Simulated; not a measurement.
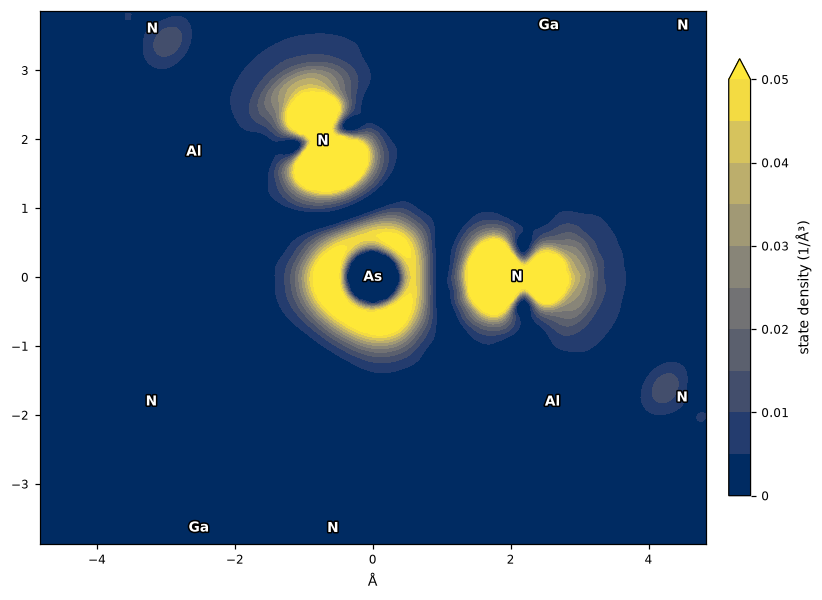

Figure. As on a gallium site in AlGaN2 (64-site supercell, relaxed). Density of the Kohn–Sham states between −0.78 and −0.37 eV from the Fermi level (set midway between the highest filled and lowest empty level), scaled to one electron: a map on a plane through the defect site (centre) and two of its neighbours; periodic copies of the defect may show near the edges.

Host space group P-4m2; k mesh 2×2×2, Gaussian smearing of 0.05 eV; spin-polarised. The host cell comes from a database of computed structures, not from a measurement. Periodic copies of the defect are only 8.9 Å apart, so its states may overlap. The defect started at one place with small seeded moments; other sites and spin states weren't tried.

Theory: DFT PBE, scalar-relativistic, plane waves, PAW.

In a PAW calculation such maps are meaningful between the atoms, not at the nuclei.

Q: Is this a localised defect state, and where does it sit?

A: The summed density of these states is localised: about 70 % of it stands above the even share that like atoms far from the site hold, and about 80 % lies on the five atoms within 2.2 Å of the site, out of 64. The largest shares are on four N atoms 2.1 Å from the site (65 % together) and the As atom at the site (15 %).
- Shares are sums over atomic cells sized by the Bader volumes.
- Semilocal functionals tend to spread such a state over equivalent atoms; it may sit on fewer of them in truth.
- Projected on a minimal set of atomic orbitals, a measure other than the cells, its character is N 2p (65 %) and As 4s (20 %).
- The window holds 2 spin-orbitals, filled.
- The perfect supercell's gap on this k mesh is 2.8 eV (semilocal functionals narrow gaps, and a coarse mesh can miss the band edges).

Cost: 4 timed runs behind this (inputs of 64 atoms) took 6.7 s to 3 min of wall time each, on 8 threads of Arm Neoverse V1. Launch command: `dft run input.yaml --threads 8 --pin off --max-ram 16384MiB --backend cpu --events-out ev --progress --plain --runs-dir out`. The machines were shared with other jobs. The program was a development build.
